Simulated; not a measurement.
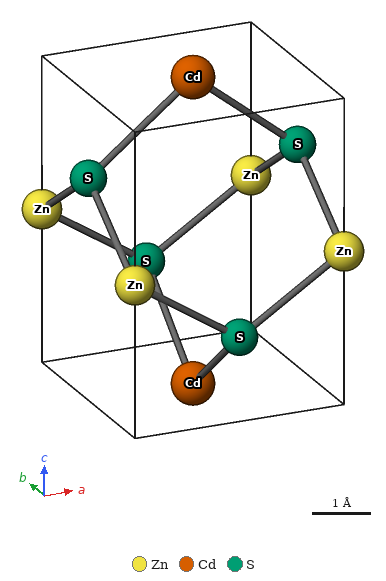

Phonons of solid ZnCdS$_{2}$, space group P-4m2 (No. 115), at the zone centre. The picture is a ball-and-stick view of the cell of the calculation, seen from a free direction.

These are results of DFT PBE, scalar-relativistic, plane waves, PAW, not measurements. Set-up: plane-wave cutoff 420 eV; k-point mesh 8 × 8 × 6; occupations fixed; no spin polarisation.

Frequencies are those without the non-analytic (LO–TO) term.

Which optical modes does it have, at what frequencies, and is it stable there?

Answer. The calculation's cell holds 4 atoms, so there are 9 optical modes, in 6 levels. The optical modes span 3E + 2B₂ + A₁. No level is unstable.

| level | symmetry | frequency (cm⁻¹) | activity |
| --- | --- | --- | --- |
| 1 | E | 69 | infrared- and Raman-active |
| 2 | B₂ | 172 | infrared- and Raman-active |
| 3 | E | 232 | infrared- and Raman-active |
| 4 | B₂ | 242 | infrared- and Raman-active |
| 5 | E | 271 | infrared- and Raman-active |
| 6 | A₁ | 291 | Raman-active |

The modes drawn as arrows (one member of each degenerate set):

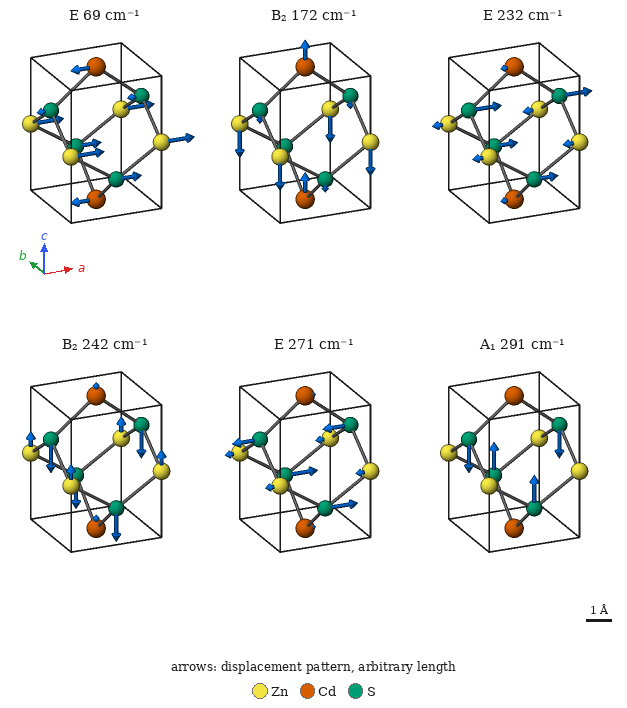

Cost: the PBE phonon run behind this took 22 min of wall time on one thread of Arm Neoverse V2, with a peak memory of 1.9 GiB. The command was `dft run input.yaml --threads 1 --pin off --max-ram 2560MiB --backend cpu --events-out ev --progress --plain --runs-dir out`. The host was shared with other jobs. The program was a development build.
